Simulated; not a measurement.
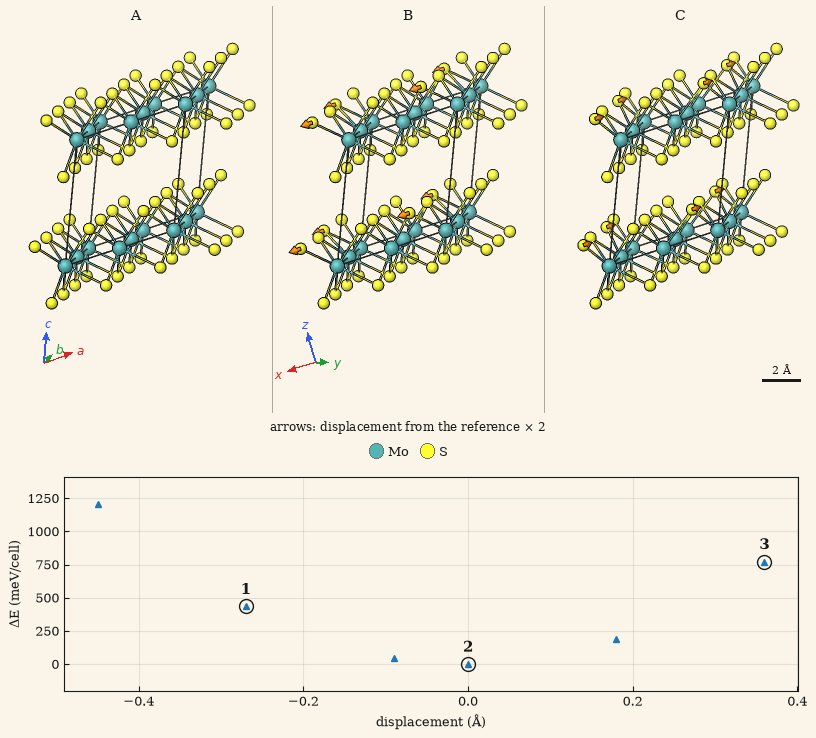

Energy scan for solid MoS2 (R3m), in which an S atom (one in each cell of 12 atoms) is moved along Cartesian [1 0 0], all else fixed. The frames are shuffled; the numbered points of the plot belong to them. The picture is a ball-and-stick view of the cell of the calculation, seen slightly off an axis. Orange arrows: displacements from the reference.

Method: DFT PBE+D3(BJ), scalar-relativistic, plane waves, PAW. Settings: plane-wave cutoff 420 eV; k-point mesh 6 × 6 × 6; occupations gaussian; smearing width 0.05 eV; no spin polarisation. Energies (free energies at the smearing named) are counted from the relaxed crystal.

**Which frame belongs to which numbered point?**

Point 1 is frame C (the displacement −0.27 Å, 434 meV/cell); 2 is frame A (the displacement 0.00 Å, 0 meV/cell); 3 is frame B (the displacement 0.36 Å, 772 meV/cell). Of the computed points the lowest is at the displacement 0.00 Å, 0 meV/cell. A fit over the points gives a curvature at zero of about 12 eV/Å². At the highest point the shortest interatomic distance is 2.13 Å, against 2.40 Å in the reference. The distortion takes the space group from R3m to P1.

Run times: 6 of the runs behind this (PBE+D3(BJ) single point; inputs of 12 atoms) took 12 to 45 s of wall time each (median 42 s), on one thread of Intel Xeon 6975P-C (Granite Rapids). Launch command: `dft run input.yaml --threads 1 --pin off --max-ram 2560MiB --backend cpu --events-out ev --progress --plain --runs-dir out`. The hosts were shared, so the times are rough. The program was a development build.
